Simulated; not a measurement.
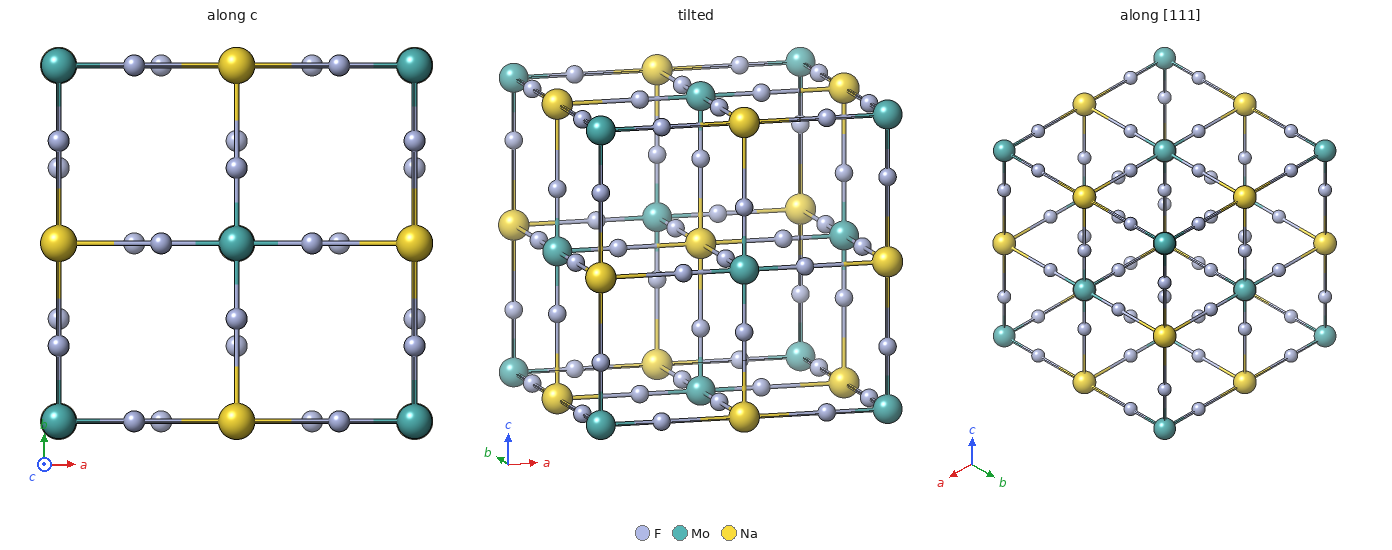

Crystal structure, ball-and-stick style, seen along the c axis, slightly off an axis and along [111]. The conventional unit cell is drawn as a box.

Cell dimensions are a = 8.12 Å, b = 8.12 Å, c = 8.12 Å, α = 90.00°, β = 90.00°, γ = 90.00°.

Counted as bonded: F–Mo up to 2.17 Å, F–Na up to 2.90 Å (cut-off distances).

The composition is NaMoF6.

Question: To which lattice type does it belong?

Answer: Face-centred cubic.

Question: What is the coordination of F?

Answer: One Mo and one Na in a nearly linear arrangement (about 1.7 Å to Mo, 2.3 Å to Na).

Question: What do the bonds build: molecules, chains, layers or a framework?

Answer: With all bonds counted the structure is a three-dimensional framework. Leaving out the bonds to Na, what remains is separate MoF6 groups.

Shown is a structure as deposited in the Crystallography Open Database, scaled to 97.4 % of the listed volume, as it stood before any relaxation. The program was used for an electronic-structure calculation on it.

At this level of theory the cell isn't at rest (compressed, at 34 GPa and force components up to 8.3 eV/Å), so its distances can differ from those at equilibrium, the more so the softer the solid.

Run time: the run behind this (8 atoms in its input) took 90 s of wall time on one thread (processor not recorded). Launch command: `dft run input.yaml --threads 1 --pin off --max-ram 2560MiB --backend cpu --events-out ev --progress --plain --runs-dir out`. The program was a development build.
